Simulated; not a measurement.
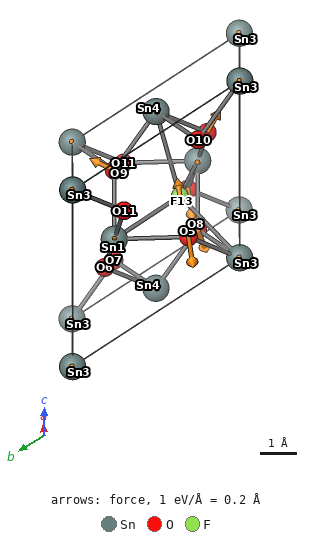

Starting geometry of a defect cell of composition Sn$_{4}$O$_{8}$F (cell charge −1) with the computed forces as orange arrows. A ball-and-stick model of the cell of the calculation, seen from a free direction.

Case: F interstitial, charge -1, atoms relaxed.

Theory: DFT PBE, scalar-relativistic, plane waves, PAW. Settings: plane-wave cutoff 420 eV; k-point mesh 3 × 3 × 3; occupations gaussian; smearing width 0.02 eV; no spin polarisation; atoms relaxed in a fixed cell; force threshold 0.02 eV/Å; at most 60 steps.

Question: What follows when this structure is relaxed?

Answer: It isn't relaxed: the largest force vector, on an O atom, is 7.49 eV/Å. The final displacements follow the starting forces only in part (cosine between the two patterns 0.82). The energy falls by 4.119 eV per cell of the calculation in 5 geometry steps. The largest force component goes from 6.2 to 0.013 eV/Å. The largest moves, 0.42 Å, are those of O atoms. Largest moves by element: O 0.42 Å, Sn 0.14 Å, F 0.14 Å. The lattice vectors keep their values. Among the contacts that change: F–Sn 2.638 → 2.464 Å, O–Sn 2.093 → 2.177 Å, F–Sn 2.515 → 2.460 Å, O–Sn 2.089 → 2.133 Å. Among the angles between lasting bonds that change: O–Sn–O 90.0° → 111.9°, O–Sn–O 90.0° → 75.2°, O–Sn–O 180.0° → 166.8°.

Limits of the set-up: the periodic images lie only 5.8 Å apart, so the values are limited by the cell's size; the cell is charged, on a uniform background, and energies carry no finite-size correction.

Time and hardware: a run of the PBE relaxation behind this (13 atoms in its input) took 49 s of wall time on 4 threads of Arm Neoverse V1, with a peak memory of 0.59 GiB. Launch command: `dft run input.yaml --threads 4 --pin off --max-ram 10240MiB --backend cpu --events-out ev --progress --plain --runs-dir out`. The host was shared with other jobs. The program was a development build.
